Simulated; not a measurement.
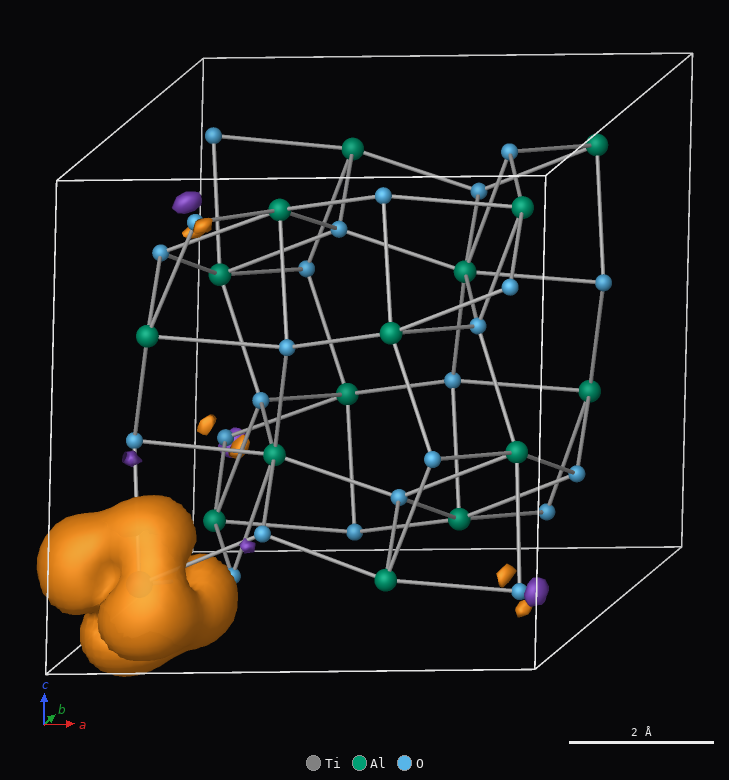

Figure. TiAl$_{15}$O$_{24}$ (cell with a defect). Isosurfaces of the spin density at +0.02 (orange) and −0.02 e/Å³ (purple), seen slightly off an axis. Sticks mark near contacts.

Spin-polarised.

The calculation used an electronic-structure code, DFT PBEsol, scalar-relativistic, plane waves, PAW.

Core electrons are frozen (PAW), and the valence fields are smoothed inside the atomic spheres.

> Which atoms carry the moments, and with what signs?

The largest spin moments sit on Ti: +0.7 μB in one cell of 40 atoms: a single local moment. The cell of the calculation (40 atoms) carries 1.0 μB of net spin moment.

Run time: the PBEsol relaxation behind this (40 atoms in its input) took 29 s of wall time on 8 threads of Arm Neoverse V1, with a peak memory of 1.2 GiB. The host was shared with other jobs. The program was a development build.
